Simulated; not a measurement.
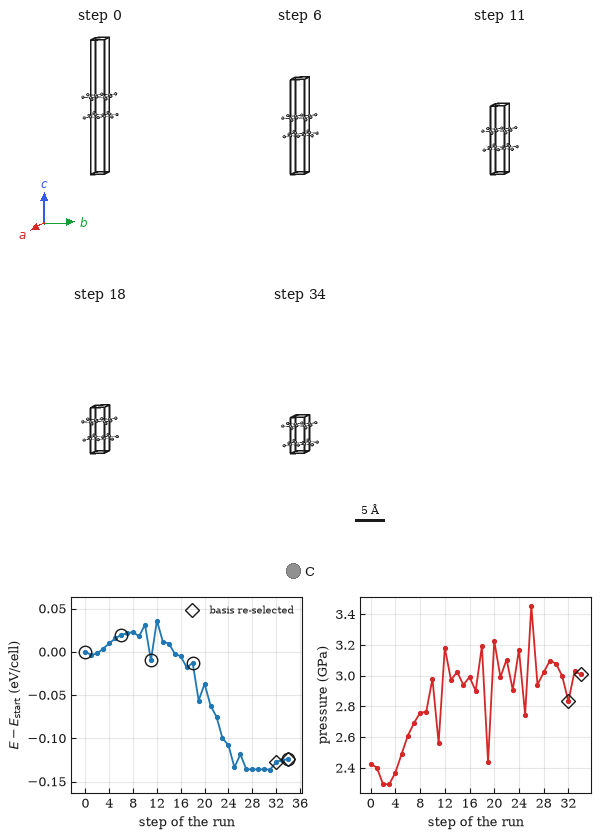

Frames of a relaxation of crystalline C (set up in P-3m1), marked on the history of the run. Style: ball-and-stick. Shown: the cell of the calculation, slightly off an axis.

Case: relaxed at 3 GPa.

Level of theory: DFT PBE+D3(BJ), scalar-relativistic, plane waves, PAW. Set-up: plane-wave cutoff 420 eV; k-point mesh 18 × 18 × 2; occupations gaussian; smearing width 0.1 eV; target pressure 3 GPa; no spin polarisation; cell and atoms relaxed; force threshold 0.008 eV/Å; at most 50 steps.

**What happens along the run?**

The largest moves relative to the cell, 1.13 Å, are those of C atoms. The drawn cell changes as follows: a = b 2.442 → 2.459 Å (+0.7 %), c 23.698 → 6.343 Å (−73.2 %); the volume changes by −72.9 %. Some distances before and after: C–C 1.410 → 1.420 Å. The space group (tolerance 0.01 Å) goes from P-3m1 (No. 164) to P6_3/mmc (No. 194). After 32 accepted moves (34 points after the start) the energy has fallen by 0.124 eV per cell of the calculation. With the target pressure of 3 GPa, the enthalpy E + pV changes by −1.794 eV per cell of the calculation. Largest force component: 0.0034 eV/Å at the start, 0.0011 eV/Å at the end. The pressure goes from 2.43 to 3.01 GPa. The SCF was repeated twice at an unchanged geometry on a basis and grid sized afresh for the cell, which shifted the energy by 8.6 meV per cell of the calculation at most. The run took 3.3 min on 1 thread of Arm Neoverse V2 (shared host), peak memory 0.41 GiB. Energy changes below include the shifts from bases selected anew. From step 0 to 6: C atoms move most (0.30 Å), volume −28.9 %, energy +19.5 meV per cell of the calculation. From step 6 to 11: C atoms move most (0.46 Å), volume −27.6 %, energy −29.5 meV per cell of the calculation. From step 11 to 18: C atoms move most (0.44 Å), volume −32.9 %, energy −2.8 meV per cell of the calculation. From step 18 to 34: C atoms move most (0.43 Å), volume −21.4 %, energy −0.111 eV per cell of the calculation.

| step | E − E(0), meV/atom | largest force component, eV/Å | pressure, GPa | volume, Å³/atom | note |
| --- | --- | --- | --- | --- | --- |
| 0 | 0.00 | 0.0034 | 2.43 | 30.600 |  |
| 1 | -0.94 | 0.0442 | 2.40 | 29.171 |  |
| 2 | -0.47 | 0.0693 | 2.29 | 27.740 |  |
| 3 | 0.94 | 0.0949 | 2.29 | 26.278 |  |
| 4 | 2.42 | 0.1139 | 2.37 | 24.797 |  |
| 5 | 3.86 | 0.1304 | 2.49 | 23.273 |  |
| 6 | 4.88 | 0.1433 | 2.61 | 21.760 |  |
| 7 | 5.33 | 0.1507 | 2.69 | 20.271 |  |
| 8 | 5.74 | 0.1582 | 2.76 | 18.783 |  |
| 9 | 4.46 | 0.1541 | 2.77 | 17.463 |  |
| 10 | 7.83 | 0.1922 | 2.98 | 16.010 |  |
| 11 | -2.50 | 0.1122 | 2.56 | 15.749 |  |
| 13 | 2.91 | 0.1598 | 2.97 | 13.716 |  |
| 14 | 2.39 | 0.1682 | 3.02 | 12.950 |  |
| 15 | -0.56 | 0.1491 | 2.94 | 12.391 |  |
| 16 | -1.30 | 0.1558 | 2.99 | 11.743 |  |
| 18 | -3.21 | 0.1896 | 3.19 | 10.571 |  |
| 19 | -14.08 | 0.1098 | 2.44 | 10.753 |  |
| 20 | -9.27 | 0.2131 | 3.23 | 9.685 |  |
| 21 | -15.58 | 0.1738 | 2.99 | 9.441 |  |
| 23 | -24.99 | 0.1618 | 2.91 | 8.812 |  |
| 24 | -27.00 | 0.1544 | 3.17 | 8.459 |  |
| 25 | -33.40 | 0.0796 | 2.75 | 8.490 |  |
| 26 | -29.64 | 0.0250 | 3.46 | 8.158 |  |
| 28 | -34.01 | 0.0065 | 3.02 | 8.352 |  |
| 29 | -33.99 | 0.0011 | 3.10 | 8.350 |  |
| 30 | -34.00 | 0.0002 | 3.08 | 8.350 |  |
| 31 | -34.02 | 0.0007 | 3.00 | 8.352 |  |
| 33 | -31.24 | 0.0011 | 3.03 | 8.306 |  |
| 34 | -31.06 | 0.0011 | 3.01 | 8.306 | same geometry, new basis |
